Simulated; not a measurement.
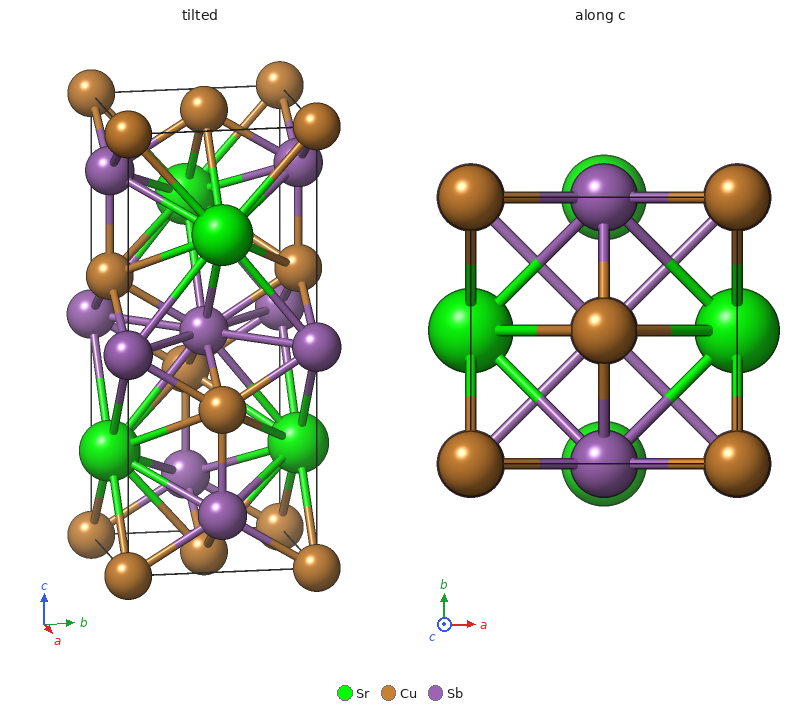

An orthographic ball-and-stick view of the structure, slightly off an axis and along the c axis. Atoms at the boundary of the conventional unit cell (the box) are drawn once for each face, edge or corner they touch. Cell: a = 4.52 Å, b = 4.52 Å, c = 10.65 Å, α = 90.00°, β = 90.00°, γ = 90.00°.

Origin of the cell: a structure listed in the Materials Project. Earlier steps of the study may have refined or changed the cell and positions. It went into a calculation with the program.

**Describe the arrangement of the atoms.**

The formula is SrCu2Sb2. The symmetry is that of P4/nmm (No. 129), on a primitive tetragonal lattice. One cell contains 2 Sr, 4 Cu, 4 Sb, 10 atoms in all. Counting atoms within bonding range gives coordination numbers of Sr 17, Cu 8 to 9 (mean 8.5) and Sb 10 to 12 (mean 11.0).

Setup: DFT PBEsol, scalar-relativistic, plane waves, PAW; plane waves up to 420 eV, Brillouin-zone sampling on an 8×8×4 mesh, Gaussian smearing of 0.1 eV, no spin polarisation.

**Predict the gap.**

A metal: bands cross the Fermi level.

**Predict the Bader charges.**

Sr +1.33 e; Cu -0.28 to -0.16 e; Sb -0.62 to -0.28 e.

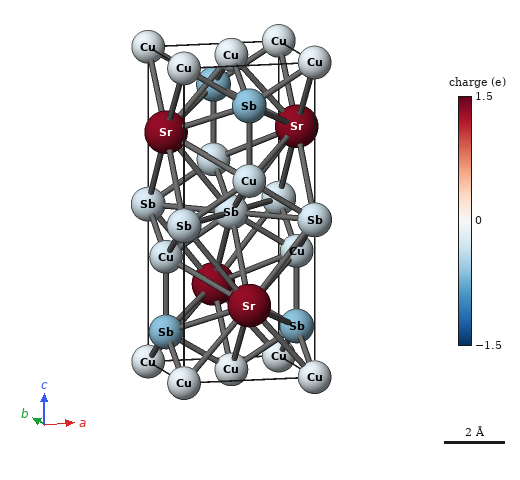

The atoms coloured by those charges. The run's cell of 10 atoms is drawn.

**Is the structure relaxed at this level of theory?**

Yes. All forces vanish to within 0.01 eV/Å. The pressure is 0.0 GPa, close to zero.

Cost: a run of the PBEsol single point behind this (10 atoms in its input) took 4.5 min on 2 threads of AMD EPYC 7R43 (Zen 3), with a peak memory of 1.8 GiB. Command: `dft run input.yaml --threads 2 --pin off --max-ram 5120MiB --backend cpu --events-out ev --progress --plain --runs-dir out`. The host was shared, and the program was a development build.
